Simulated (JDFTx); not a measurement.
Geometry relaxation of TiSi (part 2 of 3)

TiSi (Amm2, 2 atoms in the cell); Kohn-Sham DFT of a periodic cell, TPSS, SG15-PBE-1.2, no spin polarisation (JDFTx 1.7.0 (patched build)); cutoff 1088.45 eV, 2×3×3 k-mesh, fermi-dirac of 0.05 eV. The structure derives from a Materials Project entry. The settings are looser than a standard set-up, so the numbers are not reference values.

Geometry of the input (Å; fractional positions):
```
3.7989  0.0000  0.0000
0.0000  1.8067  2.1395
0.0000  -1.8067  2.1395
Ti 0.0000  0.0448  0.0448
Si 0.5000  0.5567  0.5567
```

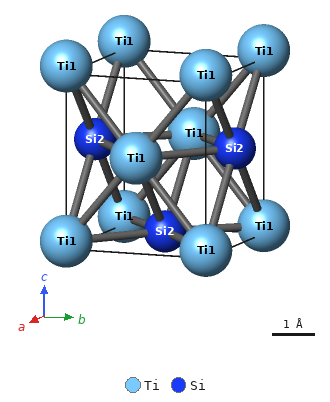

**Figure 1.** The starting structure (ball-and-stick view of the cell 2 times as large as that of the calculation, set on its symmetry axes, seen slightly off an axis; atoms are numbered from 1 in the order of the input). An atom can appear more than once, as a periodic image.

Output, continued:
```
# Energy components:
   Eewald =      -45.6604456441784734
       EH =       14.3344641569395570
     Eloc =      -40.8695440766747353
      Enl =       -4.6775737303877287
      Exc =       -8.4633344081920612
       KE =       23.6727960310288488
-------------------------------------
     Etot =      -61.6636376714645991
       TS =        0.0004931200677435
-------------------------------------
        F =      -61.6641307915323438

LatticeMinimize: Iter:   2  F: -61.664130791532344  |grad|_K:  3.909e-03  alpha:  1.000e+00  linmin:  3.868e-01

-------- Electronic minimization -----------
Will mix electronic and kinetic density at each iteration.
	FillingsUpdate:  mu: +0.528049457  nElectrons: 16.000000
	FillingsUpdate:  mu: +0.515292545  nElectrons: 16.000000
SCF: Cycle:  0   F: -61.657948890088569   dF: -7.471e-03   |Residual|: 3.333e-01   |deigs|: 1.512e-03
	FillingsUpdate:  mu: +0.519762884  nElectrons: 16.000000
SCF: Cycle:  1   F: -61.662717965723381   dF: -4.769e-03   |Residual|: 7.756e-02   |deigs|: 1.211e-02
	FillingsUpdate:  mu: +0.518195846  nElectrons: 16.000000
[... 9 further cycles ...]
SCF: Cycle: 11   F: -61.664246696150357   dF: -1.428e-10   |Residual|: 1.685e-05   |deigs|: 1.917e-07
	FillingsUpdate:  mu: +0.519019869  nElectrons: 16.000000
SCF: Cycle: 12   F: -61.664246696242884   dF: -9.253e-11   |Residual|: 3.418e-06   |deigs|: 6.690e-07
SCF: Converged (|Delta E|<1.000000e-09 for 2 iters).

Setting wave functions to eigenvectors of Hamiltonian
# Lattice vectors:
R =
[      7.29063            0            0  ]
[            0      3.48807     -3.48807  ]
[            0      3.72985      3.72985  ]
unit cell volume = 189.702

# Strain tensor in Cartesian coordinates:
[    0.0155534            0            0  ]
[            0    0.0216479            0  ]
[            0            0    -0.077462  ]

# Stress tensor in Cartesian coordinates [Eh/a0^3]:
[  3.66483e-05            0            0  ]
[            0  3.46535e-05            0  ]
[            0            0  1.36546e-05  ]

# Ionic positions in cartesian coordinates:
ion Ti   0.000000000000000   0.000000000000000   0.384643236726743 1
ion Si   3.645315460446846   0.000000000000000   4.102368573640828 1

# Forces in Cartesian coordinates:
force Ti   0.000000000000000  -0.000000000000000  -0.000400421877594 1
force Si   0.000000000000000   0.000000000000000   0.000401156107858 1

# Energy components:
   Eewald =      -45.4740183783737777
       EH =       14.3671955957209985
     Eloc =      -41.0663983025793371
      Enl =       -4.6766003834440273
      Exc =       -8.4503761671143476
       KE =       23.6364323894827884
-------------------------------------
     Etot =      -61.6637652463076904
       TS =        0.0004814499351951
-------------------------------------
        F =      -61.6642466962428841

LatticeMinimize: Iter:   3  F: -61.664246696242884  |grad|_K:  1.792e-03  alpha:  1.000e+00  linmin:  3.173e-01

-------- Electronic minimization -----------
Will mix electronic and kinetic density at each iteration.
	FillingsUpdate:  mu: +0.519019869  nElectrons: 16.000000
	FillingsUpdate:  mu: +0.524214742  nElectrons: 16.000000
SCF: Cycle:  0   F: -61.663239687045248   dF: -3.474e-04   |Residual|: 1.258e-01   |deigs|: 1.533e-04
	FillingsUpdate:  mu: +0.522422207  nElectrons: 16.000000
SCF: Cycle:  1   F: -61.663915174028055   dF: -6.755e-04   |Residual|: 3.328e-02   |deigs|: 5.635e-03
	FillingsUpdate:  mu: +0.523019029  nElectrons: 16.000000
[... 7 further cycles ...]
SCF: Cycle:  9   F: -61.664264814810267   dF: -7.807e-10   |Residual|: 6.152e-05   |deigs|: 2.271e-06
	FillingsUpdate:  mu: +0.522650859  nElectrons: 16.000000
SCF: Cycle: 10   F: -61.664264815199353   dF: -3.891e-10   |Residual|: 2.344e-05   |deigs|: 7.204e-06
SCF: Converged (|Delta E|<1.000000e-09 for 2 iters).

Setting wave functions to eigenvectors of Hamiltonian
# Lattice vectors:
R =
[      7.26779            0            0  ]
[            0        3.479       -3.479  ]
[            0      3.72702      3.72702  ]
unit cell volume = 188.473

# Strain tensor in Cartesian coordinates:
[    0.0123719            0            0  ]
[            0     0.018991            0  ]
[            0            0   -0.0781624  ]

# Stress tensor in Cartesian coordinates [Eh/a0^3]:
[ -1.31816e-05            0            0  ]
[            0 -1.25894e-06            0  ]
[            0            0 -7.44604e-06  ]

# Ionic positions in cartesian coordinates:
ion Ti   0.000000000000000  -0.000000000000000   0.378740644526547 1
ion Si   3.633895497877260   0.000000000000000   4.104864379147906 1

# Forces in Cartesian coordinates:
force Ti   0.000000000000000  -0.000000000000000  -0.000025065989484 1
force Si   0.000000000000000  -0.000000000000000   0.000029738110120 1

# Energy components:
   Eewald =      -45.5790950575642526
       EH =       14.3242135561896404
     Eloc =      -40.9276441158647799
      Enl =       -4.6754167213208753
      Exc =       -8.4554903706854603
       KE =       23.6496467002032666
-------------------------------------
     Etot =      -61.6637860090424539
       TS =        0.0004788061568985
-------------------------------------
        F =      -61.6642648151993527

LatticeMinimize: Iter:   4  F: -61.664264815199353  |grad|_K:  4.926e-04  alpha:  1.000e+00  linmin:  3.571e-01

-------- Electronic minimization -----------
Will mix electronic and kinetic density at each iteration.
	FillingsUpdate:  mu: +0.522650859  nElectrons: 16.000000
	FillingsUpdate:  mu: +0.521460251  nElectrons: 16.000000
SCF: Cycle:  0   F: -61.664236497096560   dF: +2.324e-06   |Residual|: 2.127e-02   |deigs|: 6.639e-06
	FillingsUpdate:  mu: +0.521852312  nElectrons: 16.000000
SCF: Cycle:  1   F: -61.664250233994132   dF: -1.374e-05   |Residual|: 6.252e-03   |deigs|: 1.190e-03
	FillingsUpdate:  mu: +0.521697808  nElectrons: 16.000000
[... 5 further cycles ...]
SCF: Cycle:  7   F: -61.664266525515252   dF: -3.239e-10   |Residual|: 3.926e-05   |deigs|: 1.485e-06
	FillingsUpdate:  mu: +0.521767551  nElectrons: 16.000000
SCF: Cycle:  8   F: -61.664266525781379   dF: -2.661e-10   |Residual|: 1.284e-05   |deigs|: 2.794e-06
SCF: Converged (|Delta E|<1.000000e-09 for 2 iters).

Setting wave functions to eigenvectors of Hamiltonian
# Lattice vectors:
R =
[      7.27389            0            0  ]
[            0      3.47927     -3.47927  ]
[            0      3.72885      3.72885  ]
unit cell volume = 188.738

# Strain tensor in Cartesian coordinates:
[    0.0132214            0            0  ]
[            0    0.0190694            0  ]
[            0            0   -0.0777087  ]

# Stress tensor in Cartesian coordinates [Eh/a0^3]:
[ -1.28188e-06            0            0  ]
[            0   4.4743e-06            0  ]
[            0            0 -4.61486e-06  ]

# Ionic positions in cartesian coordinates:
ion Ti   0.000000000000000  -0.000000000000000   0.378595985955410 1
ion Si   3.636944643894368  -0.000000000000000   4.107215861446447 1

# Forces in Cartesian coordinates:
force Ti   0.000000000000000   0.000000000000000  -0.000009666115498 1
force Si   0.000000000000000  -0.000000000000000   0.000007878215205 1

# Energy components:
   Eewald =      -45.5553760709632627
       EH =       14.3334658962516173
     Eloc =      -40.9584917441585219
      Enl =       -4.6753045145506524
      Exc =       -8.4543052500982458
       KE =       23.6462236360416647
-------------------------------------
     Etot =      -61.6637880474773823
       TS =        0.0004784783039993
-------------------------------------
        F =      -61.6642665257813789

LatticeMinimize: Iter:   5  F: -61.664266525781379  |grad|_K:  2.125e-04  alpha:  1.000e+00  linmin: -4.276e-01

-------- Electronic minimization -----------
Will mix electronic and kinetic density at each iteration.
	FillingsUpdate:  mu: +0.521767551  nElectrons: 16.000000
	FillingsUpdate:  mu: +0.521575064  nElectrons: 16.000000
SCF: Cycle:  0   F: -61.664266522105905   dF: -5.210e-06   |Residual|: 2.570e-03   |deigs|: 1.546e-06
	FillingsUpdate:  mu: +0.521605073  nElectrons: 16.000000
SCF: Cycle:  1   F: -61.664266985765600   dF: -4.637e-07   |Residual|: 1.236e-03   |deigs|: 3.120e-05
	FillingsUpdate:  mu: +0.521625930  nElectrons: 16.000000
[... 3 further cycles ...]
SCF: Cycle:  5   F: -61.664267061000167   dF: -6.996e-10   |Residual|: 3.464e-05   |deigs|: 1.966e-06
	FillingsUpdate:  mu: +0.521629481  nElectrons: 16.000000
SCF: Cycle:  6   F: -61.664267061161290   dF: -1.611e-10   |Residual|: 1.926e-05   |deigs|: 8.553e-07
SCF: Converged (|Delta E|<1.000000e-09 for 2 iters).

Setting wave functions to eigenvectors of Hamiltonian
LatticeMinimize: 	Wolfe criterion not satisfied: alpha: 1  (E-E0)/|gdotd0|: -0.992831  gdotd/gdotd0: 0.975641 (taking cubic step)

-------- Electronic minimization -----------
Will mix electronic and kinetic density at each iteration.
	FillingsUpdate:  mu: +0.521629481  nElectrons: 16.000000
	FillingsUpdate:  mu: +0.521249424  nElectrons: 16.000000
SCF: Cycle:  0   F: -61.664266835342687   dF: -2.172e-05   |Residual|: 5.775e-03   |deigs|: 3.045e-06
	FillingsUpdate:  mu: +0.521313143  nElectrons: 16.000000
SCF: Cycle:  1   F: -61.664267838897082   dF: -1.004e-06   |Residual|: 2.393e-03   |deigs|: 6.676e-05
	FillingsUpdate:  mu: +0.521350015  nElectrons: 16.000000
[... 4 further cycles ...]
SCF: Cycle:  6   F: -61.664268112363793   dF: -4.128e-10   |Residual|: 2.565e-05   |deigs|: 3.894e-06
	FillingsUpdate:  mu: +0.521358503  nElectrons: 16.000000
SCF: Cycle:  7   F: -61.664268112526763   dF: -1.630e-10   |Residual|: 1.058e-05   |deigs|: 2.879e-06
SCF: Converged (|Delta E|<1.000000e-09 for 2 iters).

Setting wave functions to eigenvectors of Hamiltonian
LatticeMinimize: 	Wolfe criterion not satisfied: alpha: 3  (E-E0)/|gdotd0|: -2.94253  gdotd/gdotd0: 0.962769 (taking cubic step)

-------- Electronic minimization -----------
Will mix electronic and kinetic density at each iteration.
	FillingsUpdate:  mu: +0.521358503  nElectrons: 16.000000
	FillingsUpdate:  mu: +0.520608798  nElectrons: 16.000000
SCF: Cycle:  0   F: -61.664265034781010   dF: -8.685e-05   |Residual|: 1.164e-02   |deigs|: 8.877e-06
	FillingsUpdate:  mu: +0.520744872  nElectrons: 16.000000
SCF: Cycle:  1   F: -61.664269047126062   dF: -4.012e-06   |Residual|: 4.729e-03   |deigs|: 1.353e-04
	FillingsUpdate:  mu: +0.520809623  nElectrons: 16.000000
[... 5 further cycles ...]
SCF: Cycle:  7   F: -61.664270088469713   dF: -4.902e-10   |Residual|: 1.144e-05   |deigs|: 1.433e-06
	FillingsUpdate:  mu: +0.520831921  nElectrons: 16.000000
SCF: Cycle:  8   F: -61.664270088566937   dF: -9.722e-11   |Residual|: 7.402e-06   |deigs|: 8.545e-07
SCF: Converged (|Delta E|<1.000000e-09 for 2 iters).

Setting wave functions to eigenvectors of Hamiltonian
# Lattice vectors:
R =
[      7.27832            0            0  ]
[            0      3.47223     -3.47223  ]
[            0      3.73702      3.73702  ]
unit cell volume = 188.884

# Strain tensor in Cartesian coordinates:
[    0.0138392            0            0  ]
[            0    0.0170077            0  ]
[            0            0   -0.0756899  ]

# Stress tensor in Cartesian coordinates [Eh/a0^3]:
[  4.15643e-06            0            0  ]
[            0  7.78829e-07            0  ]
[            0            0 -8.38957e-06  ]

# Ionic positions in cartesian coordinates:
ion Ti   0.000000000000000  -0.000000000000000   0.378714179910663 1
ion Si   3.639162164972523  -0.000000000000000   4.116916502149755 1

# Forces in Cartesian coordinates:
force Ti   0.000000000000000   0.000000000000000   0.000034485666130 1
force Si   0.000000000000000  -0.000000000000000  -0.000037770449072 1

# Energy components:
   Eewald =      -45.5417703642856182
       EH =       14.3343003540663414
     Eloc =      -40.9713615439317280
      Enl =       -4.6732967403412511
      Exc =       -8.4532847737762022
       KE =       23.6416113661534979
-------------------------------------
     Etot =      -61.6638017021149665
       TS =        0.0004683864519739
-------------------------------------
        F =      -61.6642700885669370

LatticeMinimize: Iter:   6  F: -61.664270088566937  |grad|_K:  3.086e-04  alpha:  7.000e+00  linmin: -5.687e-01

-------- Electronic minimization -----------
Will mix electronic and kinetic density at each iteration.
	FillingsUpdate:  mu: +0.520831921  nElectrons: 16.000000
	FillingsUpdate:  mu: +0.520381514  nElectrons: 16.000000
SCF: Cycle:  0   F: -61.664270006254448   dF: -2.082e-05   |Residual|: 5.860e-03   |deigs|: 2.507e-06
	FillingsUpdate:  mu: +0.520474772  nElectrons: 16.000000
SCF: Cycle:  1   F: -61.664271142805212   dF: -1.137e-06   |Residual|: 2.462e-03   |deigs|: 7.702e-05
	FillingsUpdate:  mu: +0.520536138  nElectrons: 16.000000
[... 4 further cycles ...]
SCF: Cycle:  6   F: -61.664271448297285   dF: -2.441e-10   |Residual|: 1.875e-05   |deigs|: 8.085e-07
	FillingsUpdate:  mu: +0.520542656  nElectrons: 16.000000
SCF: Cycle:  7   F: -61.664271448445028   dF: -1.477e-10   |Residual|: 7.101e-06   |deigs|: 4.385e-06
SCF: Converged (|Delta E|<1.000000e-09 for 2 iters).

Setting wave functions to eigenvectors of Hamiltonian
LatticeMinimize: 	Wolfe criterion not satisfied: alpha: 1  (E-E0)/|gdotd0|: -0.990703  gdotd/gdotd0: 0.975269 (taking cubic step)

-------- Electronic minimization -----------
Will mix electronic and kinetic density at each iteration.
	FillingsUpdate:  mu: +0.520542656  nElectrons: 16.000000
	FillingsUpdate:  mu: +0.519655070  nElectrons: 16.000000
SCF: Cycle:  0   F: -61.664268270298244   dF: -8.324e-05   |Residual|: 1.184e-02   |deigs|: 9.281e-06
	FillingsUpdate:  mu: +0.519851022  nElectrons: 16.000000
SCF: Cycle:  1   F: -61.664272789262860   dF: -4.519e-06   |Residual|: 4.851e-03   |deigs|: 1.571e-04
	FillingsUpdate:  mu: +0.519964188  nElectrons: 16.000000
[... 5 further cycles ...]
SCF: Cycle:  7   F: -61.664273953721199   dF: -5.151e-10   |Residual|: 1.705e-05   |deigs|: 3.899e-06
	FillingsUpdate:  mu: +0.519983162  nElectrons: 16.000000
SCF: Cycle:  8   F: -61.664273953796062   dF: -7.486e-11   |Residual|: 4.220e-06   |deigs|: 2.731e-06
SCF: Converged (|Delta E|<1.000000e-09 for 2 iters).

Setting wave functions to eigenvectors of Hamiltonian
# Lattice vectors:
R =
[      7.27564            0            0  ]
[            0      3.46852     -3.46852  ]
[            0      3.74557      3.74557  ]
unit cell volume = 189.044

# Strain tensor in Cartesian coordinates:
[    0.0134646            0            0  ]
[            0    0.0159204            0  ]
[            0            0    -0.073574  ]

# Stress tensor in Cartesian coordinates [Eh/a0^3]:
[ -5.05963e-07            0            0  ]
[            0  2.12034e-06            0  ]
[            0            0   -7.039e-06  ]

# Ionic positions in cartesian coordinates:
ion Ti   0.000000000000000  -0.000000000000000   0.380203147146105 1
ion Si   3.637817667336750  -0.000000000000000   4.125718698685650 1

# Forces in Cartesian coordinates:
force Ti   0.000000000000000  -0.000000000000000   0.000002078893475 1
force Si   0.000000000000000   0.000000000000000   0.000001559300627 1

# Energy components:
   Eewald =      -45.5333901793960649
       EH =       14.3300852274942496
     Eloc =      -40.9740000782360383
      Enl =       -4.6714354045272684
      Exc =       -8.4522488744666990
       KE =       23.6371679845409943
-------------------------------------
     Etot =      -61.6638213245908418
       TS =        0.0004526292052230
-------------------------------------
        F =      -61.6642739537960622

LatticeMinimize: Iter:   7  F: -61.664273953796062  |grad|_K:  2.389e-04  alpha:  3.000e+00  linmin: -9.144e-01

-------- Electronic minimization -----------
Will mix electronic and kinetic density at each iteration.
	FillingsUpdate:  mu: +0.519983162  nElectrons: 16.000000
	FillingsUpdate:  mu: +0.518641254  nElectrons: 16.000000
SCF: Cycle:  0   F: -61.664269261976244   dF: -1.177e-04   |Residual|: 1.579e-02   |deigs|: 1.160e-05
	FillingsUpdate:  mu: +0.519030627  nElectrons: 16.000000
SCF: Cycle:  1   F: -61.664273666085954   dF: -4.404e-06   |Residual|: 5.482e-03   |deigs|: 4.765e-04
	FillingsUpdate:  mu: +0.519044603  nElectrons: 16.000000
[... 6 further cycles ...]
SCF: Cycle:  8   F: -61.664276460819863   dF: -1.083e-10   |Residual|: 1.250e-05   |deigs|: 2.532e-06
	FillingsUpdate:  mu: +0.519134072  nElectrons: 16.000000
SCF: Cycle:  9   F: -61.664276460871747   dF: -5.188e-11   |Residual|: 3.422e-06   |deigs|: 1.240e-06
SCF: Converged (|Delta E|<1.000000e-09 for 2 iters).

Setting wave functions to eigenvectors of Hamiltonian
# Lattice vectors:
R =
[      7.27632            0            0  ]
[            0      3.46531     -3.46531  ]
[            0      3.75257      3.75257  ]
unit cell volume = 189.239

# Strain tensor in Cartesian coordinates:
[    0.0135593            0            0  ]
[            0    0.0149803            0  ]
[            0            0   -0.0718441  ]

# Stress tensor in Cartesian coordinates [Eh/a0^3]:
[  7.00252e-07            0            0  ]
[            0  3.39798e-06            0  ]
[            0            0  -4.0992e-06  ]

# Ionic positions in cartesian coordinates:
ion Ti   0.000000000000000  -0.000000000000000   0.380895470563857 1
ion Si   3.638157656645697  -0.000000000000000   4.133440276227976 1

# Forces in Cartesian coordinates:
force Ti   0.000000000000000   0.000000000000000  -0.000000492144975 1
force Si   0.000000000000000   0.000000000000000   0.000000685673421 1
```

Command: `jdftx -c 1 -i TiSi.in -o TiSi.out`.
